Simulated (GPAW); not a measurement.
# Si2W (I4/mmm) in GPAW: settings compared

One crystal, Si2W, is run at these levels: PBE, r2SCAN+D4; tasks: single point, relaxation of cell and atoms.

Program: GPAW 26.7.0. These are calculated values, not measurements. Logs are shortened: lines on timing, memory, paths and dates and some standing lists are left out, and cuts for length are marked. The log counts tension as positive stress, the text compression.

**1. Starting point**

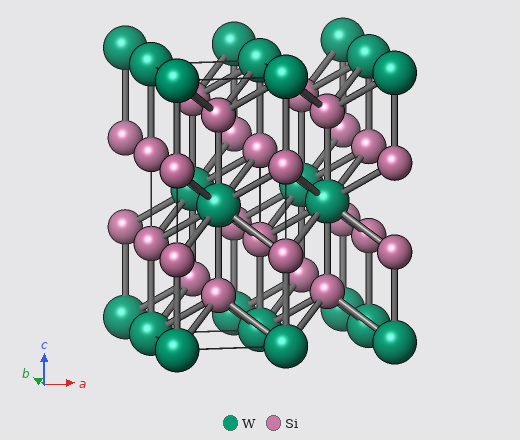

The structure, seen slightly off an axis (tungsten teal, silicon pink).

**2. Single point, PBE**

run.py reads:

```python
from ase.dft.bandgap import bandgap
from ase.io import read, write
from ase.units import GPa
from gpaw import GPAW, PW

atoms = read('POSCAR')

calc = GPAW(mode=PW(600),
            xc='PBE',
            kpts={'size': (12, 12, 12), 'gamma': True},
            occupations={'name': 'methfessel-paxton', 'order': 0, 'width': 0.012},
            nbands=23,
            convergence={'density': 1e-05, 'energy': 1e-05},
            maxiter=150,
            txt='gpaw.txt')
atoms.calc = calc
energy = atoms.get_potential_energy()
forces = atoms.get_forces()
stress = atoms.get_stress()
calc.write('gs.gpw')
write('result.traj', atoms)
print(f'Energy: {energy:.6f} eV')
print('Forces (eV/A):')
print(forces.round(4))
print('Stress (GPa):', (stress / GPa).round(3))
print('Fermi level:', round(calc.get_fermi_level(), 4), 'eV')
print(f'Gap: {bandgap(calc)[0]:.4f} eV, direct: {bandgap(calc, direct=True)[0]:.4f} eV')
```

POSCAR reads:

```
Si2W
1.0
   -1.6069000000      1.6069000000      3.9149500000
    1.6069000000     -1.6069000000      3.9149500000
    1.6069000000      1.6069000000     -3.9149500000
W Si
1 2
Direct
    0.0000000000      0.0000000000      0.0000000000
    0.6653000000      0.6653000000      0.0000000000
    0.3347000000      0.3347000000      0.0000000000
```

Potentials or basis: GPAW PAW data sets (gpaw-data 1.2.1), pw.

The run is started by

```console
$ OMP_NUM_THREADS=1 python run.py
```

gpaw.txt:

```text
__  _  _
 | _ |_)|_||  |
 |__||  | ||/\| - 26.7.0

Input parameters:
  mode=PW(ecut=600.0),
  convergence={'density': 1e-05, 'energy': 1e-05},
  kpts=MonkhorstPack(size=(12, 12, 12), gamma=True),
  maxiter=150,
  nbands=23,
  occupations=Occupations(name='methfessel-paxton', order=0, width=0.012),
  xc=XC(name='PBE')

Diagonalizing LCAO Hamiltonian
Converting LCAO to pw mode

       Si

       Si

       W

Atoms  # Å, Bohr magnetons
|   | symbol |         x |         y |        z |    initial magnetic moments |
|---|--------|-----------|-----------|----------|-----------------------------|
| 0 |      W |  0.000000 |  0.000000 | 0.000000 | ( 0.0000,  0.0000,  0.0000) |
| 1 |     Si | -0.000000 |  0.000000 | 5.209232 | ( 0.0000,  0.0000,  0.0000) |
| 2 |     Si |  0.000000 | -0.000000 | 2.620668 | ( 0.0000,  0.0000,  0.0000) |

Unit cell  # Å
| periodic |         x |         y |         z |  lengths |     angles |
|----------|-----------|-----------|-----------|----------|------------|
|      yes | -1.606900 |  1.606900 |  3.914950 | 4.526708 | 138.415317 |
|      yes |  1.606900 | -1.606900 |  3.914950 | 4.526708 | 138.415317 |
|      yes |  1.606900 |  1.606900 | -3.914950 | 4.526708 |  60.267513 |

Number of symmetries: 16
Symmetry operations  # r_c * U_cc + t_c -> r_c
|    | kind |            matrix            |
|----|------|------------------------------|
|  0 |  σ   |  1, 1, 1,  0, 0,-1,  0,-1, 0 |
|  1 |  C4  |  1, 1, 1,  0, 0,-1, -1, 0, 0 |
|  2 |  E   |  1, 0, 0,  0, 1, 0,  0, 0, 1 |
|  3 |  σ   |  1, 0, 0,  0, 1, 0, -1,-1,-1 |
|  4 |  σ   |  0, 1, 0,  1, 0, 0,  0, 0, 1 |
|  5 |  C2  |  0, 1, 0,  1, 0, 0, -1,-1,-1 |
|  6 |  C2  |  0, 0, 1, -1,-1,-1,  1, 0, 0 |
|  7 |  S4  |  0, 0, 1, -1,-1,-1,  0, 1, 0 |
|  8 |  C4  |  0, 0,-1,  1, 1, 1,  0,-1, 0 |
|  9 |  σ   |  0, 0,-1,  1, 1, 1, -1, 0, 0 |
| 10 |  σ   |  0,-1, 0, -1, 0, 0,  1, 1, 1 |
| 11 |  C2  |  0,-1, 0, -1, 0, 0,  0, 0,-1 |
| 12 |  C2  | -1, 0, 0,  0,-1, 0,  1, 1, 1 |
| 13 |  i   | -1, 0, 0,  0,-1, 0,  0, 0,-1 |
| 14 |  S4  | -1,-1,-1,  0, 0, 1,  1, 0, 0 |
| 15 |  C2  | -1,-1,-1,  0, 0, 1,  0, 1, 0 |

BZ-sampling:
  Number of BZ points: 1728
  Number of IBZ points: 163

  Monkhorst-Pack size: [12, 12, 12]
  Monkhorst-Pack shift: [0.041666666666666664, 0.041666666666666664, 0.041666666666666664]

K-points  # in reciprocal-cell coordinates
|     |                                coordinates |     weight |
|-----|--------------------------------------------|------------|
|   0 | ( -0.00000000,  -0.00000000,  -0.00000000) | 0.00057870 |
|   1 | (  0.08333333,  -0.08333333,  -0.00000000) | 0.00231481 |
|   2 | (  0.08333333,  -0.08333333,   0.08333333) | 0.00231481 |
|   3 | (  0.08333333,  -0.00000000,  -0.00000000) | 0.00462963 |
|   4 | (  0.08333333,   0.08333333,  -0.08333333) | 0.00115741 |
|   5 | (  0.16666667,  -0.16666667,  -0.00000000) | 0.00231481 |
|   6 | (  0.16666667,  -0.16666667,   0.08333333) | 0.00462963 |
|   7 | (  0.16666667,  -0.16666667,   0.16666667) | 0.00231481 |
|   8 | (  0.16666667,  -0.08333333,  -0.00000000) | 0.00925926 |
|   9 | (  0.16666667,  -0.08333333,   0.08333333) | 0.00462963 |
| ... |                                            |            |
| 162 | (  0.50000000,   0.50000000,   0.50000000) | 0.00057870 |

Plane wave coefficients: 1372
Cutoff: 600.0 eV

Spin-components: 1 (collinear spins)
Bands:           23
Projectors:      16
Spin-degeneracy: 2
Datatype:        complex128

Parallelization:
  kpt:    1
  domain: 1
  band:   1

Density:
  Valence electrons: 22.0
  Components: 1
  Grid points: [27 27 27]
  Charge: 0.0  # |e|

Potential:
  Grid points: [27 27 27]

species:
  W:
    name:    Tungsten
    Z:       74.0
    valence: 14
    core:    60
    charge:  0.0  # [|e|]
    compensation charges:
      type: gauss
      rc: 0.40  # [Å]
      lmax: 2
    cutoffs:
      filter: 2.36  # [Å]
      core: 3.02  # [Å]
    projectors
    | kind |    occ | energy [eV] | rcut [Å] |
    |------|--------|-------------|----------|
    |   5s |  2.000 |     -78.830 |    1.344 |
    |   6s |  2.000 |      -5.697 |    1.344 |
    |   5p |  6.000 |     -43.233 |    1.355 |
    |   6p |  0.000 |      -1.367 |    1.355 |
    |   5d |  4.000 |      -4.494 |    1.228 |
    |    d |        |      22.717 |    1.228 |

    Using partial waves for W as LCAO basis

  Si:
    name:    Silicon
    Z:       14.0
    valence: 4
    core:    10
    charge:  0.0  # [|e|]
    compensation charges:
      type: gauss
      rc: 0.33  # [Å]
      lmax: 2
    cutoffs:
      filter: 1.86  # [Å]
      core: 2.06  # [Å]
    projectors
    | kind |    occ | energy [eV] | rcut [Å] |
    |------|--------|-------------|----------|
    |   3s |  2.000 |     -10.812 |    1.058 |
    |   3p |  2.000 |      -4.081 |    1.058 |
    |    s |        |      16.399 |    1.058 |
    |    p |        |      23.130 |    1.058 |
    |    d |        |       0.000 |    1.058 |

    Using partial waves for Si as LCAO basis

Reference energy: -454544.360156  # eV

eigensolver:
  PPCG
  Converge bands: occupied
  niter=2

density mixing:
  MSR1-Mixer
  Pratt-step length: 0.05
  Maximum mixing coefficient: 0.75
  Old densities: 10
  SVD Regularization: 0.005
  Good broyden scale: 1.0
  Trust region scale: 1.0
  Backstep threshold: 4.0
  History deletion threshold: 6.0
  Fourier metric: weight=20.0, sigma=0.015

occupation numbers:
  Methfessel-Paxton:
    width: 0.0120  # eV
    order: 0

poisson solver:
  ecut: 4800.0  # eV

xc functional:
  name: PBE with 2 nearest neighbor stencil

convergence criteria:
- Maximum integral of absolute [dens]ity change: 1e-05 electrons / valence electron
- Maximum [total energy] change in last 3 cyles: 1e-05 eV / valence electron
- Maximum integral of absolute [eigenst]ate change: 4e-08 eV^2 / valence electron
maximum number of iterations: 150

SCF iterations
|iter     | |      energy | eigst |  dens |
|---------|-|-------------|-------|-------|
|iter:   1| |  -23.416623 | +0.24 |       |
|iter:   2| |  -23.407928 | -2.60 | -1.19 |
|iter:   3| |  -23.362604 | -2.40 | -1.22 |
|iter:   4| |  -23.368950 | -3.04 | -1.79 |
|iter:   5| |  -23.367179 | -3.89 | -2.29 |
|iter:   6| |  -23.367210 | -4.58 | -2.52 |
|iter:   7| |  -23.367212c| -6.40 | -3.47 |
|iter:   8| |  -23.367212c| -7.83c| -4.17 |
|iter:   9| |  -23.367212c| -8.36c| -4.98 |
|iter:  10| |  -23.367212c| -9.11c| -5.76c|

Converged in 10 steps
Energy contributions relative to reference atoms: (reference = -454544.360156)

Energy contributions:
  Kinetic:          21.074474
  Coulomb:         -17.153216
  Zero:             -0.074373
  External:          0.000000
  Xc:              -27.214084
  Entropy:          -0.000026
  Spinorbit:         0.000000
  ----------------------------
  Free energy:     -23.367225
  Extrapolated:    -23.367212

dipole moment: (-12.932846, -12.932846, 2.437421)  # |e|*Ang

Fermi level: 12.732
Eigenvalues  # (at kpt = [-0.000, -0.000, -0.000])
| band index |      eig [eV] | occ [0-2] |
|------------|---------------|-----------|
|          0 |       -60.950 |     2.000 |
|        ... |               |           |
|          2 |       -25.459 |     2.000 |
|          3 |       -25.459 |     2.000 |
|          4 |        -1.374 |     2.000 |
|          5 |         5.846 |     2.000 |
|          6 |         8.949 |     2.000 |
|          7 |         9.372 |     2.000 |
|          8 |         9.860 |     2.000 |
|          9 |         9.860 |     2.000 |
|         10 |        13.310 |     0.000 |
|         11 |        15.452 |     0.000 |
|         12 |        15.632 |     0.000 |
|         13 |        15.759 |     0.000 |
|         14 |        15.759 |     0.000 |
|         15 |        17.323 |     0.000 |
|         16 |        18.389 |     0.000 |
|         17 |        18.389 |     0.000 |
|        ... |               |           |
|         22 |        27.379 |     0.000 |

No gap
No difference between direct/indirect transitions

Forces  # eV/Ang
|        x |        y |        z |
|----------|----------|----------|
| -0.00000 | -0.00000 | -0.00000 |  # W    0
|  0.00000 | -0.00000 |  0.09278 |  # Si   1
|  0.00000 | -0.00000 | -0.09278 |  # Si   2

Stress tensor  # eV/Ang^3
|         x |         y |         z |
|-----------|-----------|-----------|
| -0.023102 |  0.000000 |  0.000000 |
|  0.000000 | -0.023102 | -0.000000 |
|  0.000000 | -0.000000 | -0.028151 |

# Writing to gs.gpw (mode='')
```

Wall time 2.6 min (1 thread of Arm Neoverse V1, shared host); peak memory 0.28 GiB.

Results:

* Free energy: -23.3672 eV
* Pressure: 4.0 GPa
* Largest force: 0.093 eV/Å
* Band gap on the k mesh: none (metal or under the smearing width)

Forces on the atoms (eV/Å):
```
W    0.000  0.000  0.000
Si   0.000  0.000  0.093
Si   0.000  0.000 -0.093
```

Levels at points of the mesh, in eV from the Fermi level:
| k point | band 7 | band 8 | band 9 | band 10 | band 11 | band 12 | band 13 | band 14 | band 15 | band 16 |
| --- | --- | --- | --- | --- | --- | --- | --- | --- | --- | --- |
| (0.00, 0.00, 0.00) | -3.78 | -3.36 | -2.87 | -2.87 | 0.58 | 2.72 | 2.90 | 3.03 | 3.03 | 4.59 |
| (0.50, 0.00, 0.50) | -5.76 | -4.91 | -2.83 | -2.79 | -0.47 | 2.66 | 2.76 | 3.91 | 4.39 | 5.07 |
| (0.50, 0.50, 0.00) | -6.05 | -5.53 | -5.03 | -3.28 | -1.81 | 2.76 | 2.91 | 3.10 | 3.87 | 4.28 |
| (0.50, 0.50, 0.50) | -3.88 | -2.60 | -0.88 | -0.88 | -0.53 | -0.53 | 0.76 | 4.48 | 4.85 | 6.13 |

The run has no spin-orbit coupling, so splittings on W are missing.

**3. Relaxation of cell and atoms, r2SCAN+D4**

run.py reads:

```python
from ase.calculators.mixing import SumCalculator
from ase.filters import FrechetCellFilter
from ase.io import write
from ase.optimize import LBFGS
from ase.spacegroup import crystal
from dftd4.ase import DFTD4
from gpaw import GPAW, PW

# W 2a
# Si 4e
atoms = crystal(['W', 'Si'],
                basis=[[0.0, 0.0, 0.0],
                       [0.5, 0.5, 0.1653]],
                spacegroup=139, setting=1,  # I4/mmm
                cellpar=[3.2138, 3.2138, 7.8299, 90.0, 90.0, 90.0],
                primitive_cell=True)

calc = GPAW(mode=PW(600),
            xc='MGGA_X_R2SCAN+MGGA_C_R2SCAN',
            kpts={'size': (7, 7, 7), 'gamma': True},
            occupations={'name': 'fermi-dirac', 'width': 0.05},
            nbands=23,
            convergence={'density': 1e-05, 'energy': 1e-05},
            maxiter=150,
            txt='gpaw.txt')
atoms.calc = SumCalculator([calc, DFTD4(method='r2scan')])
opt = LBFGS(FrechetCellFilter(atoms), trajectory='relax.traj', logfile='-')
done = opt.run(fmax=0.05, steps=40)
calc.write('gs.gpw')
write('result.traj', atoms)
print('Converged:', done)
print('Cell:', atoms.cell.cellpar().round(4))
print('Volume:', round(atoms.get_volume(), 4))
print(atoms.get_scaled_positions().round(5))
```

Potentials or basis: GPAW PAW data sets (gpaw-data 1.2.1), pw.

The run is started by

```console
$ OMP_NUM_THREADS=1 python run.py
```

It took 8.8 min on 1 thread of Intel Xeon 6975P-C (Granite Rapids), shared host; peak memory 0.71 GiB.

It converged, with:

```
Free energy                            : -44.1340 eV
Relaxed volume                         : 13.37 Å³/atom
Relaxed cell                           : a = 4.511 Å, b = 4.511 Å, c = 4.511 Å, α = 138.34°, β = 138.34°, γ = 60.38°
Space group after relaxing (to 0.05 Å) : I4/mmm (No. 139)
Energy gained by relaxing              : 0.8 meV/atom
Ionic steps                            : 3
Pressure after relaxing                : 0.0 GPa
Largest force after relaxing           : 0.021 eV/Å
Band gap on the k mesh                 : none (metal or under the smearing width)
Dispersion energy per atom             : -0.194 eV
```

Forces in eV/Å, atoms in the order of the input:
```
W    0.000  0.000  0.000
Si   0.000  0.000  0.021
Si   0.000  0.000 -0.021
```

Stress tensor (GPa, compression positive):
```
 0.10  0.00  0.00
 0.00  0.10  0.00
 0.00  0.00 -0.14
```

The path:
| step | energy change (eV) | largest force (eV/Å) | pressure (GPa) | volume (Å³) |
| --- | --- | --- | --- | --- |
| 1 | 0.0000 | 0.0377 | -1.94 | 40.44 |
| 2 | -0.0011 | 0.0182 | -1.37 | 40.34 |
| 3 | -0.0023 | 0.0207 | 0.02 | 40.12 |

Final structure:
```
CELL_PARAMETERS angstrom
-1.60382 1.60383 3.89884
1.60383 -1.60382 3.89884
1.60382 1.60382 -3.89884
ATOMIC_POSITIONS crystal
W 0.00000 0.00000 0.00000
Si 0.66512 0.66512 0.00000
Si 0.33488 0.33488 0.00000
```

Levels at points of the mesh, in eV from the Fermi level:
| k point | band 9 | band 10 | band 11 | band 12 | band 13 | band 14 |
| --- | --- | --- | --- | --- | --- | --- |
| (0.00, 0.00, 0.00) | -2.99 | -2.99 | 0.65 | 3.14 | 3.21 | 3.26 |

Caveat: the k mesh is coarse (spacing up to 0.39 Å⁻¹), so the values aren't converged; later steps reuse the first step's grids; the PAW data sets were made with another functional, which shifts forces and pressure a little; pairwise dispersion overbinds metals, which lowers pressure and volume. Spin-orbit coupling is left out, which matters for the levels of W.
